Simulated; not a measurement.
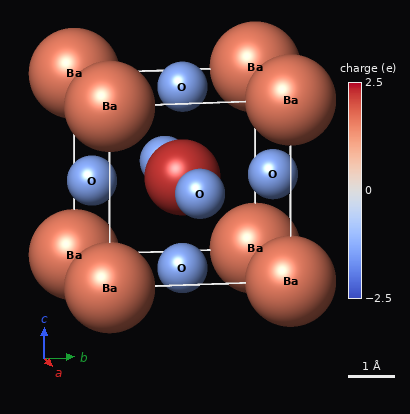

This spheres-only model is shown slightly off an axis. Atoms at the boundary of the simulation cell (the box) are drawn once for each face, edge or corner they touch. The atoms of this BaTiO3 cell are coloured by their Bader charge.

The numbers come from DFT, PAW plane waves, PBE, using wavefunction cutoff 420 eV, a 7×7×6 sampling of the Brillouin zone, Fermi-Dirac smearing of 0.062 eV, no spin polarisation.

> Who donates electrons here and who accepts them?

Most positive: Ti; most negative: O. Charges: about Ba +1.5 e; Ti +2.2 e; O -1.3 e.

The structure comes from a structure as deposited in the Crystallography Open Database, scaled to 98.8 % of the listed volume. It is drawn as it came out of a relaxation with DFT, PAW plane waves, PBE.

Time and hardware: the run behind this (5 atoms in its input) took 27 s on 2 threads of Arm Neoverse V2. The host was shared with other jobs. The program was a development build.
